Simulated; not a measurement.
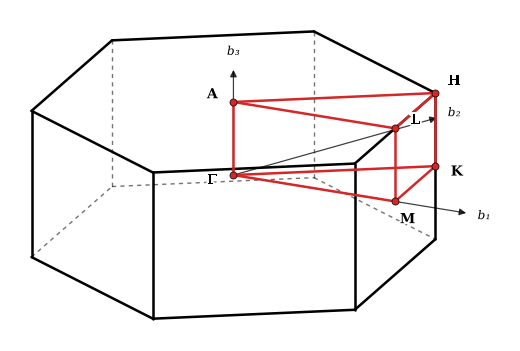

The first Brillouin zone and its special points. Crystal: TiSeS, coordinates from a relaxation with the program, DFT PBE, scalar-relativistic, plane waves, PAW. All values are computed from the atomic coordinates in the standard setting (tolerance 0.002 Å).

Space group P3m1, No. 156; a = 3.479 Å, b = 3.479 Å, c = 6.717 Å, α = 90.00°, β = 90.00°, γ = 120.00°.

Labels and path follow the convention of Hinuma et al. (2017), as computed by seekpath; the arrows show the directions of the reciprocal primitive vectors b₁, b₂, b₃, in which coordinates are given; lengths include the factor 2π.

### List the special points with their coordinates and distances from Γ.

| point | k₁ | k₂ | k₃ | length of k (1/Å) |
| --- | --- | --- | --- | --- |
| Γ | 0 | 0 | 0 | 0.000 |
| A | 0 | 0 | 1/2 | 0.468 |
| K | 1/3 | 1/3 | 0 | 1.204 |
| H | 1/3 | 1/3 | 1/2 | 1.292 |
| M | 1/2 | 0 | 0 | 1.043 |
| L | 1/2 | 0 | 1/2 | 1.143 |

### What is the zone's volume?

(2π)³ over the primitive cell's volume of 70.40 Å³: 3.52 Å⁻³.

Run time: the PBE cell relaxation behind this (3 atoms in its input) took 78 s on one thread of Arm Neoverse V1, with a peak memory of 0.58 GiB. The command was `dft run input.yaml --threads 1 --pin off --max-ram 2048MiB --backend cpu --events-out ev --progress --plain --runs-dir out`. The host was shared with other jobs. The program was a development build.
